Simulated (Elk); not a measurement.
Take the following structure.

```cif
data_structure
_symmetry_space_group_name_H-M 'P 1'
_symmetry_Int_Tables_number 1
_cell_length_a 2.4480
_cell_length_b 2.4480
_cell_length_c 4.0728
_cell_angle_alpha 90.000
_cell_angle_beta 90.000
_cell_angle_gamma 120.000
_cell_volume 21.14
loop_
_atom_site_label
_atom_site_type_symbol
_atom_site_fract_x
_atom_site_fract_y
_atom_site_fract_z
_atom_site_occupancy
Ni1 Ni 0.33333 0.66667 0.25000 1
Ni2 Ni 0.66667 0.33333 0.75000 1
```

### What crystal do these data define?

The element is nickel. Symmetry: P6_3/mmc (No. 194), primitive hexagonal lattice. Structure type: hexagonal close-packed (Mg type). The cell holds two atoms. The neighbours of Ni are twelve Ni in an anticuboctahedral arrangement at 2.45 to 2.48 Å. The bonds build a three-dimensional framework.

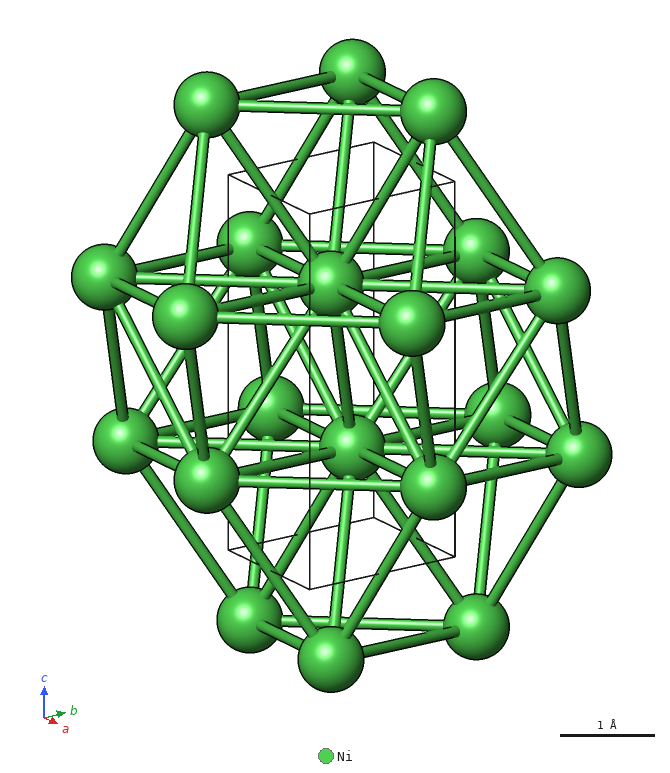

An orthographic ball-and-stick view of the structure, slightly off an axis. Lines trace the edges of the conventional unit cell. Bonds that leave the box are completed with the atoms at their other ends.

It goes back to a structure listed in the Materials Project. Earlier steps of the study may have refined or changed the cell and positions. It was run through Elk as a DFT input.

Time and hardware: the Elk run behind this (2 atoms in its input) took 27 min of wall time on one thread (processor not recorded).
